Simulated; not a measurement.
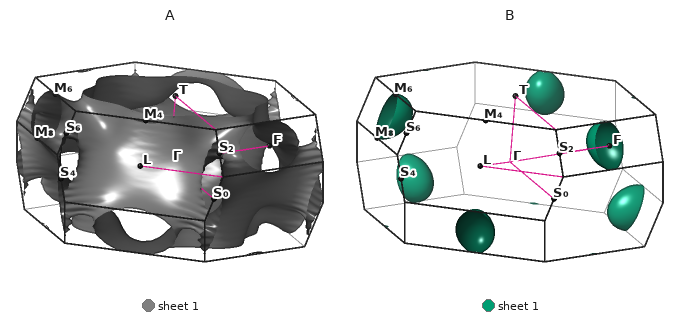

Constant-energy surfaces of Ba₂HN in space group R-3m near its two band edges (0.20 eV into the valence band, 0.10 eV into the conduction band), in unknown order.

All numbers here come from an electronic-structure code, DFT PBEsol, scalar-relativistic, plane waves, PAW; levels and slopes on a dense k mesh at the converged density. No spin polarisation. The levels come from a k mesh of 18×18×18 points. The geometry was not relaxed.

Masses come from a second pass at points close to the extrema; at the energies drawn a band may no longer be parabolic.

**Which panel shows the holes and which the electrons?**

A shows the valence band (holes), B the conduction band (electrons).

**Describe the extrema and the gap.**

Valence band (extrema up to 0.20 eV from the edge): six equivalent maxima on the T–H₂ line, principal masses 0.71, 0.81 and 1.34 mₑ; three equivalent maxima at L, 0.03 eV below the edge, principal masses 0.43, 2.36 and 3.80 mₑ. Band 13 forms the valence edge.
Conduction band (extrema up to 0.10 eV from the edge): three equivalent minima at F, principal masses 0.68, 0.81 and 1.34 mₑ. Band 14 forms the conduction edge.
The gap is indirect, 1.00 eV at this level of theory (semilocal functionals give gaps that are too small, and can reorder valleys that lie close). Another valley lies within 0.05 eV of an edge.

Spin-orbit coupling, left out here, can change the gap, its kind, the place of the band edges and the masses, since the compound holds Ba. The mesh is coarse (steps of 0.10 Å⁻¹).

Time and hardware: the run behind this (4 atoms in its input) took 56 s of wall time on one thread of Arm Neoverse V2, with a peak memory of 0.73 GiB. The command was `dft run input.yaml --threads 1 --pin off --max-ram 3072MiB --backend cpu --events-out ev --progress --plain --runs-dir out`. The host was shared, so the time is rough. The program was a development build.
